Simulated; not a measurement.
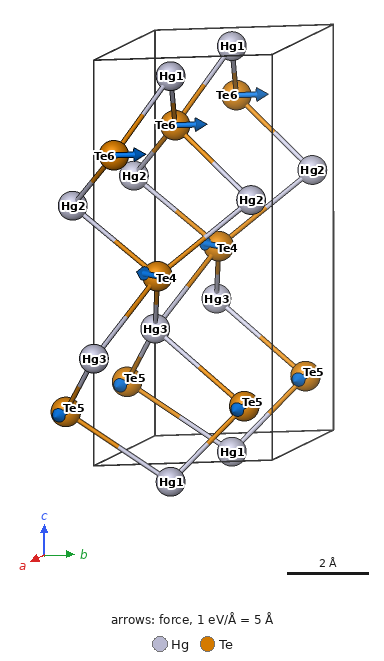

Starting geometry of solid HgTe (built on the database structure type) with the computed forces as blue arrows. A ball-and-stick model of the cell of the calculation, repeated 2 × 1 × 1 with one cell outlined, seen slightly off an axis.

Method: DFT, r2SCAN+rVV10, plane waves, PAW. Settings: plane-wave cutoff 500 eV; k-point mesh 6 × 6 × 2; occupations fermi dirac; smearing width 0.02 eV; no spin polarisation; cell and atoms relaxed; force threshold 0.005 eV/Å.

**What follows when this structure is relaxed?**

It isn't relaxed: the largest force vector, on Te atoms, is 0.17 eV/Å. The final displacements follow the starting forces only in part (cosine between the two patterns 0.81). Over 5 accepted moves (6 points after the start) the energy falls by 3.0 meV per atom. Largest force component: 0.17 eV/Å at the start, 0.0012 eV/Å at the end. The pressure goes from −0.01 to 0.01 GPa. The SCF was repeated once at an unchanged geometry on a basis and grid sized afresh for the cell, which shifted the energy by 0.2 meV per atom at most. The largest moves relative to the cell, 0.068 Å, are those of Te4, Te5 and Te6. Te6 goes along +b. Largest moves by element: Te 0.068 Å, Hg 0.056 Å. The drawn cell changes as follows: a = b 4.519 → 4.563 Å (+1.0 %), c 10.268 → 10.292 Å (+0.2 %); the volume changes by +2.2 %. Near-neighbour distances that change, for instance: Hg1–Te5 3.138 → 3.210 Å, Hg1–Te5 (another image) 2.751 → 2.722 Å. The space group stays P3_221 (No. 154).

The r2SCAN+rVV10 relaxation behind this (6 atoms in its input) took 97 s (wall time) on 2 threads of AMD EPYC 7R13 (Zen 3), with a peak memory of 1.2 GiB. Launch command: `dft run input.yaml --threads 2 --pin off --max-ram 18432MiB --backend cpu --events-out ev --progress --plain --runs-dir out`. The host was shared, and the program was a development build.
